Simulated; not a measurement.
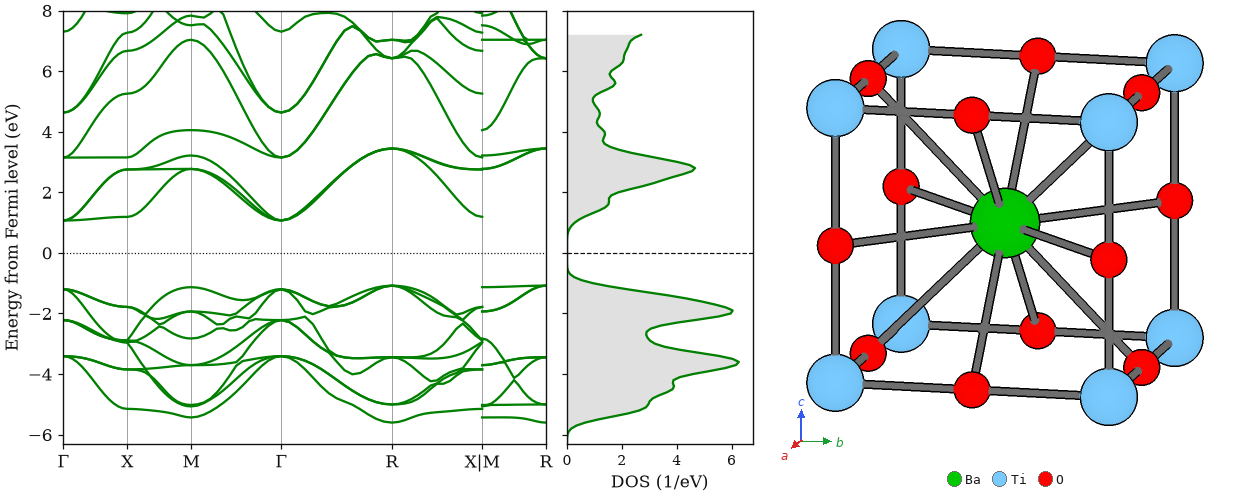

Band structure and density of states, beside the structure. Energies are counted from the Fermi level. The DOS curve is built from the levels of the k mesh with Gaussians 0.55 eV wide, which also blur the band edges; ripples of that width can come from the mesh.

The input:

```yaml
crystal:
  lattice:
    - [4.006, 0.0, 0.0]
    - [0.0, 4.006, 0.0]
    - [0.0, 0.0, 4.006]
  atoms:
    - { symbol: Ba, position: [0.5, 0.5, 0.5] }
    - { symbol: Ti, position: [0.0, 0.0, 0.0] }
    - { symbol: O, position: [0.0, 0.0, 0.5] }
    - { symbol: O, position: [0.0, 0.5, 0.0] }
    - { symbol: O, position: [0.5, 0.0, 0.0] }
hamiltonian:
  xc: r2scan
  pseudopotentials: { kind: paw }
kpoints:
  mp_grid: { grid: [7, 7, 7] }
  band_path:
    path:
      - [[0.0, 0.0, 0.0], [0.0, 0.5, 0.0], [0.5, 0.5, 0.0], [0.0, 0.0, 0.0], [0.5, 0.5, 0.5], [0.0, 0.5, 0.0]]
      - [[0.5, 0.5, 0.0], [0.5, 0.5, 0.5]]
    npoints: 14
scf:
  occupations: { method: fermi_dirac, width: 0.05 }
  n_extra_bands: 12
output:
  forces: true
  stress: true
  eigenvalues: true
  fatbands: false
```

System: cubic perovskite-type BaTiO3, space group Pm-3m (No. 221), 5 atoms in the cell.

Computed with an electronic-structure code: r2SCAN, built-in PAW, no spin polarisation, no spin-orbit coupling, 7×7×7 k mesh, 500 eV cutoff.

Is there a gap? Give its size, its kind and where the band edges lie.

Answer. The material is gapped. The gap along this path is 2.15 eV and indirect, from the valence-band top at R to the conduction-band bottom at Γ; the smallest direct gap is 2.27 eV, at Γ. At M the top valence band lies only 0.05 eV lower.

How many bands meet at the valence-band top?

Answer. Three bands meet at the valence-band top at R: it is triply degenerate (spin aside).

How much do the top valence band and the lowest conduction band disperse along the path?

Answer. The top valence band spans 1.0 eV and the lowest conduction band 2.4 eV.

The PAW data sets were made with another functional. LDA, GGA and most meta-GGA functionals understate gaps. BaTiO3 is cubic only at high temperature; at room temperature it is distorted.

The r2SCAN band structure behind this (5 atoms in its input) needed 7.9 s of wall time on 2 threads of Arm Neoverse V1, with a peak memory of 0.49 GiB. Launch command: `dft run input.yaml --threads 2 --pin off --max-ram 5632MiB --backend cpu --events-out ev --progress --plain --runs-dir out`. The host was shared with other jobs. The program was a development build.
